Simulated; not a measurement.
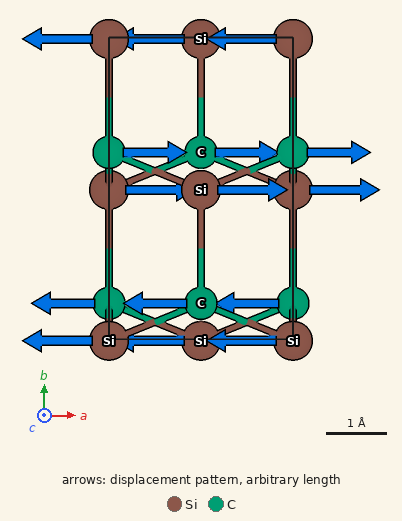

The lowest mode of a crystal of SiC, space group P6₃mc (No. 186), at the zone centre of a doubled cell. Displacements are drawn as blue arrows; their common scale and sign are arbitrary. The picture is a ball-and-stick view of the cell of the calculation, seen along the c axis.

Level of theory: DFT PBE, scalar-relativistic, plane waves, PAW.

Input
```yaml
crystal:
  lattice:
    - [-3.0917664085, 0.0, 0.0]
    - [0.0, 0.0, -5.074021175]
    - [0.0, -5.3550965047, 0.0]
  atoms:
    - { symbol: Si, position: [0.5, 0.9954364679, 0.1666666667] }
    - { symbol: Si, position: [0.0, 0.9954364679, 0.6666666667] }
    - { symbol: Si, position: [0.0, 0.4954364679, 0.3333333333] }
    - { symbol: Si, position: [0.5, 0.4954364679, 0.8333333333] }
    - { symbol: C, position: [0.5, 0.6195635321, 0.1666666667] }
    - { symbol: C, position: [0.0, 0.6195635321, 0.6666666667] }
    - { symbol: C, position: [0.0, 0.1195635321, 0.3333333333] }
    - { symbol: C, position: [0.5, 0.1195635321, 0.8333333333] }
basis:
  ecutwfc: 420
kpoints:
  mp_grid: { grid: [10, 6, 6] }
hamiltonian:
  xc: pbe
scf:
  occupations: { method: gaussian, width: 0.05 }
output:
  eigenvalues: true
phonons:
  method: fd
  supercell: [1, 1, 1]
  amplitude: 0.02
  eigenvectors: true
  dielectric: false
```

Run as
```bash
dft run input.yaml --threads 2 --pin off --max-ram 5120MiB --backend cpu --events-out ev --progress --plain --runs-dir out
```

Frequencies are those without the non-analytic (LO–TO) term.

> Is this crystal at a minimum with respect to the drawn distortion?

Yes: this softest mode has a real frequency, and so have all others here. That speaks for this wave vector alone: the rest of the zone isn't judged here. This is a doubly degenerate mode (one member of the set is drawn) at 7.69 THz, the lowest level (the three translations aside). All motion is along a of the drawn cell; atoms of one kind move against one another, with no net shift of any sublattice; it mainly bends the C–Si bonds; the kinetic energy is shared as Si 74 %, C 26 %. It repeats in both halves of the doubled cell: it is a zone-centre mode of the crystal.

The PBE phonon run behind this took 2 min of wall time on 2 threads of Arm Neoverse V1, with a peak memory of 0.61 GiB. The host was shared, and the program was a development build.
